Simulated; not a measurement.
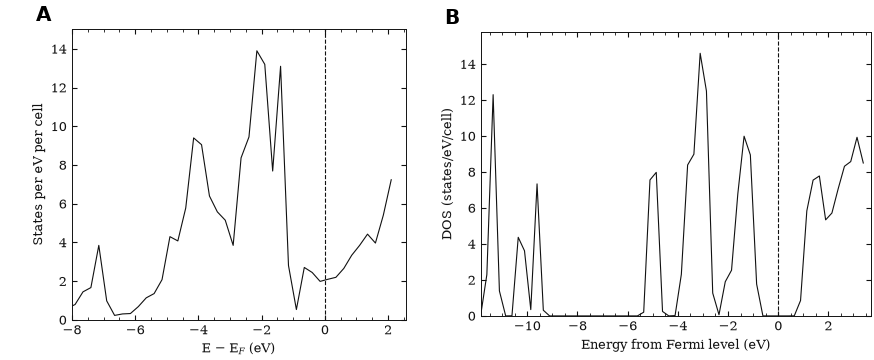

Two computed total densities of states (energies from the Fermi level, put mid-gap where there is a gap).

Question: Match each plot to its system.
1. LaNiBN, space group P4/nmm, 8 atoms in the cell; LDA, no spin polarisation, the program
2. K2NaBP2, space group P1 (No. 1), 12 atoms in the cell, a structure borrowed from another compound; PBEsol, the program

Answer: A is 1 (LaNiBN: metal, 8 atoms in the cell); B is 2 (K2NaBP2: gap 1.9 eV, 12 atoms in the cell).

Run times: of two timed runs behind this, the shorter took 32 s of wall time and the longer 67 s, on one thread of Intel Xeon Platinum 8375C (Ice Lake), where recorded. Some shared hosts; development build.
